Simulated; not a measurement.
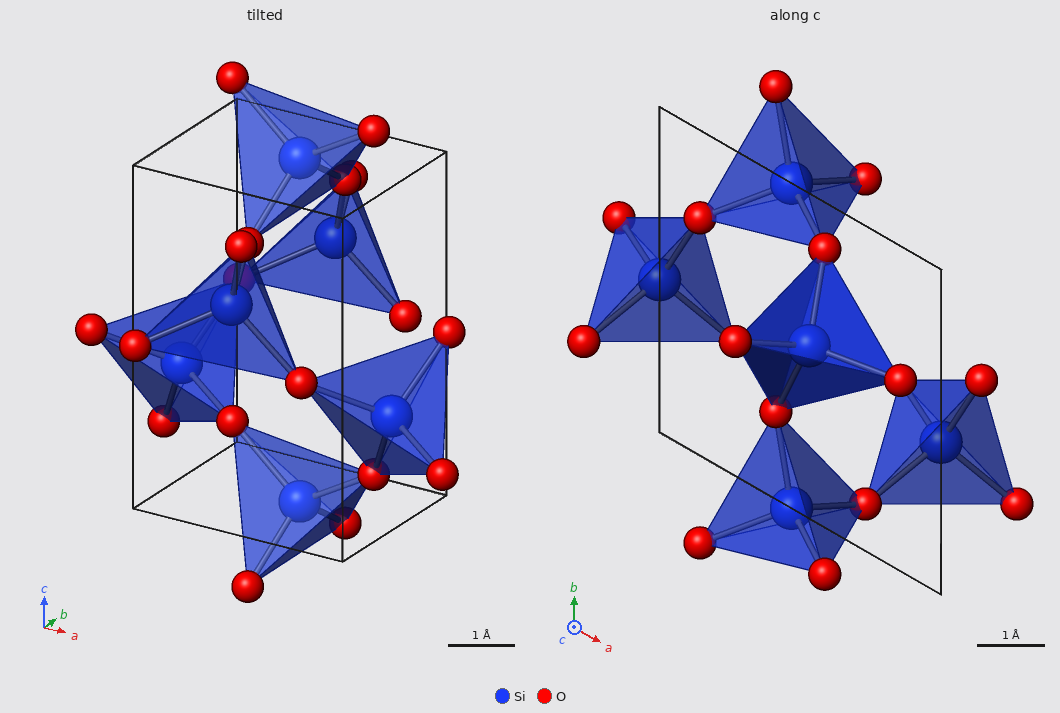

The figure gives a polyhedral picture of the atoms, viewed slightly off an axis and along the c axis. The conventional unit cell is drawn as a box. Some atoms of the next cells are drawn as well.

SiO$_{2}$, space group P3_221 (No. 154), a = 4.919 Å, b = 4.919 Å, c = 5.415 Å, α = 90.00°, β = 90.00°, γ = 120.00°. It goes back to a structure listed in the Materials Project. Earlier steps of the study may have refined or changed the cell and positions. The program was used for an electronic-structure calculation on it.

This one geometry was computed with an electronic-structure code (DFT, plane waves, PAW) at four levels of theory: r2SCAN, PBE, PBE0 and HSE06. It was relaxed beforehand with r2SCAN.

Q: Which level gives the highest pressure at this volume, and what does that say about its equilibrium volume?

A: Highest: PBE (5.5 GPa), which points to the largest equilibrium volume. Lowest, with the smallest volume: r2SCAN (0.0 GPa), PBE0 (0.0 GPa) and HSE06 (0.1 GPa). Levels within 0.5 GPa of each other can't be told apart.

Q: How does the band gap change with the level of theory?

A: PBE: a gap of 5.95 eV, indirect; r2SCAN: a gap of 6.60 eV, indirect; HSE06: a gap of 7.79 eV, indirect; PBE0: a gap of 8.55 eV, indirect.

Q: Collect the results in a table.

A:
| level | cutoff (eV) | k-mesh of the run's cell | gap (eV) | pressure (GPa) |
| --- | --- | --- | --- | --- |
| r2SCAN | 500 | 6×6×6 | 6.60 | 0.0 |
| PBE | 420 | 6×6×6 | 5.95 | 5.5 |
| PBE0 | 420 | 6×6×4 | 8.55 | 0.0 |
| HSE06 | 420 | 6×6×4 | 7.79 | 0.1 |

Gaps are taken on the k-mesh or band path of each run.

Wall times with 9 atoms in the input: PBE band structure, 11 s; r2SCAN single point, 14 s; PBE0 single point, 4.3 min; HSE06 single point, 4.3 min. They ran on 4 threads of AMD EPYC (Zen 3). Launch command: `dft run input.yaml --threads 4 --pin off --max-ram 6451MiB --backend cpu --events-out ev --progress --plain --runs-dir out`. This isn't a like-for-like benchmark. The hosts were shared, and the program was a development build.
